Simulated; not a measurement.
# Energy of WSi₂ along a shift of atoms along one path

System: WSi₂ (6 atoms in the cell).
Method: DFT PBEsol, scalar-relativistic, plane waves, PAW, no spin polarisation.

The 5 runs differ only in the geometry, by a shift of atoms along one path in a fixed cell. The shift s is measured from run 3: Si2 moves along the Cartesian direction (0.00, 0.00, 1.00), and Si1, Si3 and Si4 with it in fixed proportion. The structure derives from an entry of the Crystallography Open Database.

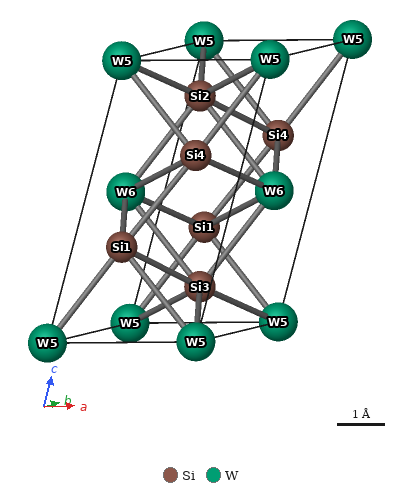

Figure 1. The structure of run 3 (ball-and-stick view of the cell of the calculation, seen at an oblique angle; atoms are numbered from 1 in the order of the input).

## Input of run 3
```yaml
crystal:
  lattice:
    - [0.0, 3.2024995622, 0.0]
    - [1.6012497811, 1.6012497811, -3.9078662644]
    - [-4.8037493433, 1.6012497811, -3.9078662644]
  atoms:
    - { symbol: Si, position: [0.3249029157, 1.0126434381, 0.3375507305] }
    - { symbol: Si, position: [0.3249029157, 0.5126434381, 0.8375507305] }
    - { symbol: Si, position: [0.6750970843, 0.4873565619, 0.1624492695] }
    - { symbol: Si, position: [0.6750970843, -0.0126434381, 0.6624492695] }
    - { symbol: W, position: [0.0, 0.0, 0.0] }
    - { symbol: W, position: [0.0, 0.5, 0.5] }
basis:
  ecutwfc: 420
kpoints:
  mp_grid: { grid: [16, 16, 16] }
hamiltonian:
  xc: pbesol
scf:
  occupations: { method: gaussian, width: 0.15 }
output:
  forces: true
  stress: true
  eigenvalues: true
```

Command:
```bash
dft run input.yaml --threads 2 --pin off --max-ram 5120MiB --backend cpu --events-out ev --progress --plain --runs-dir out
```

Lattice vectors (Å) and fractional positions of run 3:
```
   0.000000    3.202500    0.000000
   1.601250    1.601250   -3.907866
  -4.803749    1.601250   -3.907866
Si  0.324903  1.012643  0.337551
Si  0.324903  0.512643  0.837551
Si  0.675097  0.487357  0.162449
Si  0.675097 -0.012643  0.662449
W   0.000000  0.000000  0.000000
W   0.000000  0.500000  0.500000
```

Run 4 differs from it as follows:
```diff
-    - { symbol: Si, position: [0.3249029157, 1.0126434381, 0.3375507305] }
-    - { symbol: Si, position: [0.3249029157, 0.5126434381, 0.8375507305] }
-    - { symbol: Si, position: [0.6750970843, 0.4873565619, 0.1624492695] }
-    - { symbol: Si, position: [0.6750970843, -0.0126434381, 0.6624492695] }
+    - { symbol: Si, position: [0.3440949744, 0.9838597267, 0.3279503245] }
+    - { symbol: Si, position: [0.3440949744, 0.4838597267, 0.8279503245] }
+    - { symbol: Si, position: [0.6559050256, 0.5161402733, 0.1720496755] }
+    - { symbol: Si, position: [0.6559050256, 0.0161402733, 0.6720496755] }
```

## Results, with one run withheld

```tsv
run	shift s of Si2 (Å)	free energy per atom, from the lowest run given (meV)	pressure (GPa)	force along the path (eV/Å)
1	−0.1500	278.60	5.41	16.386
2	−0.0750	106.44	1.45	11.156
3	0.0000	0.00	−0.41	5.838
4	0.1500	?	?	?
5	0.2250	141.28	8.17	−15.543
```

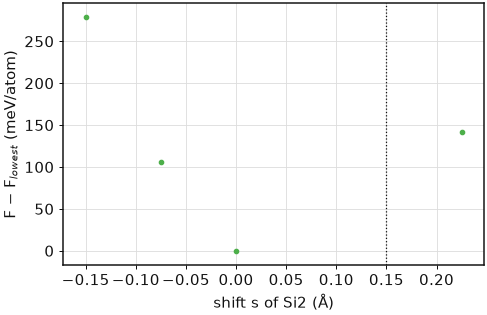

Figure 2. Free energy per atom of the runs given; the dotted line marks run 4.

Fit the runs given and predict run 4.

A quadratic polynomial in the coordinate, fitted to the 4 runs given, misses them by at most 2.75 meV per atom. With x = s − 0.0000, it reads F = 1.8309 − 863.89 x + 6590.4 x² (meV per atom). At run 4 it gives 20.53 meV per atom, and the run itself gives 4.09. The slope of the fit gives a force −dF/ds of −6.679 eV/Å along the path (summed over the atoms that move), and the printed forces give −6.833 eV/Å. The fit has its minimum at s = 0.0655 Å.

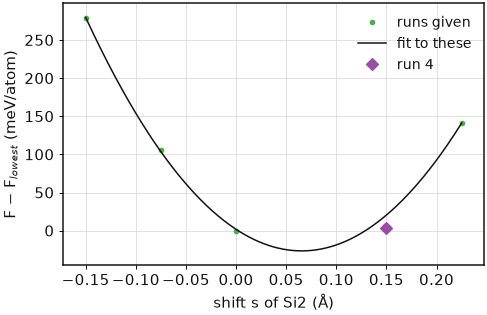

Figure 3. The fit and the withheld run.

## Output, shortened to warnings, some set-up lines, iterations and results (run 4)
```
Basis set: ecut = 420 eV, 1559 PW (Γ), exchange–correlation on 48×64×90 points (8 copies of the dense FFT grid, shifted against one another)
Symmetry: 8 space group operations
k-points: 1098 of 4096
Initial density: superposition of atomic densities (neutral atoms: chi_scale 0, normalization atom), corrected by the library's trained network
[...]
SCF iter   1: F=—  HF=-23001.549978 eV  |F-HF|=—  |Δ(HF+E_count)|=         —  Δρ=4.71e-3  dr2=1.33e-2  ethr=1.77e-3  ⟨swp⟩=6.5  Hψ=151735  notcnv=0
SCF iter   2: F=—  HF=-23001.547741 eV  |F-HF|=—  |Δ(HF+E_count)|=   2.24e-3  Δρ=2.47e-3  dr2=2.40e-3  ethr=3.02e-5  ⟨swp⟩=1.8  Hψ=46797  notcnv=0  defer=4
SCF iter   3: F=—  HF=-23001.547496 eV  |F-HF|=—  |Δ(HF+E_count)|=   2.44e-4  Δρ=6.34e-4  dr2=2.07e-4  ethr=5.46e-6  ⟨swp⟩=1.9  Hψ=42917  notcnv=0  defer=4
SCF iter   4: F=—  HF=-23001.547449 eV  |F-HF|=—  |Δ(HF+E_count)|=   4.72e-5  Δρ=7.95e-5  dr2=4.05e-6  ethr=4.70e-7  ⟨swp⟩=2.5  Hψ=43074  notcnv=0  defer=4
SCF iter   5: F=—  HF=-23001.547441 eV  |F-HF|=—  |Δ(HF+E_count)|=   8.05e-6  Δρ=1.12e-5  dr2=9.84e-8  ethr=9.21e-9  ⟨swp⟩=2.1  Hψ=42347  notcnv=0  defer=4
SCF iter   6: F=-23001.547441 eV  HF=-23001.547441 eV  |F-HF|=1.76e-9  |Δ(HF+E_count)|=   1.20e-8  Δρ=1.62e-6  dr2=2.69e-9  ethr=2.24e-10  ⟨swp⟩=7.2  Hψ=133868  notcnv=0
SCF 1 converged in 6 iterations: F = -23001.547441 eV  dr2 = 2.69e-9
SCF converged after 6 iterations
Free energy (F): -23001.547441 eV
Harris-Foulkes:  -23001.547441 eV  (|F-HF|=1.76e-9)
Internal energy: -23001.542662 eV  (E = F + TS)
E sigma→0 (E₀):  -23001.545051 eV
Entropy (-TS):   -0.004780 eV (-0.797 meV/atom)
Fermi energy:    16.728441 eV
--- Per-component energies (eV) ---
  E_band       = -159.135193
  E_kinetic    = 1086.572112
  E_local      = -1915.834769  (includes V_loc(G=0)·N_el)
  E_nonlocal   = 107.907269
  E_hartree    = 753.704230
  E_xc         = -760.311498
  E_vxc        = -679.273689  (∫ρ·V_xc dr)
  E_paw        = -18868.878986  (= ΣΔE_a)
  E_vpaw       = -265.916614  (= ΣTr[D̂ρ^β])
  E_aug_tail   = -0.000120  (compensation charges beyond the density's cutoff)
  E_ewald      = -3405.270727
  E_core_change = 0.569827  (= ΣΔE_core)
  E_smearing   = -0.004780  (= −TS)
  E_closure    = 0.000000  (closes the sum)
  Σ components = -23001.547441   (vs F -23001.547441, Δ=0.00e0)
--- Forces (eV/Å), atoms counted from 1 ---
  atom   1  Si    -0.00023132     0.00000000    -1.70831167
  atom   2  Si    -0.00023132     0.00000000    -1.70831167
  atom   3  Si     0.00023132    -0.00000000     1.70831167
  atom   4  Si     0.00023132    -0.00000000     1.70831167
  atom   5  W      0.00000000     0.00000000     0.00000000
  atom   6  W      0.00000000     0.00000000    -0.00000000
  max |Σ_I F_I| component: 5.92e-30 eV/Å
--- Stress (GPa, compression-positive) ---
        2.003819       0.000000       0.000295
        0.000000       2.015289       0.000000
        0.000295       0.000000       4.370831
  P = ⅓ Tr σ = 2.7966 GPa (27.966 kbar)
```

Notes: Spin–orbit coupling is left out, which matters for W.

Cost: 5 timed runs behind this (PBEsol single point; inputs of 6 atoms) took 24 to 29 s of wall time each (median 27 s), on 2 threads of AMD EPYC 9R45 (Zen 5). The hosts were shared with other jobs. The program was a development build.
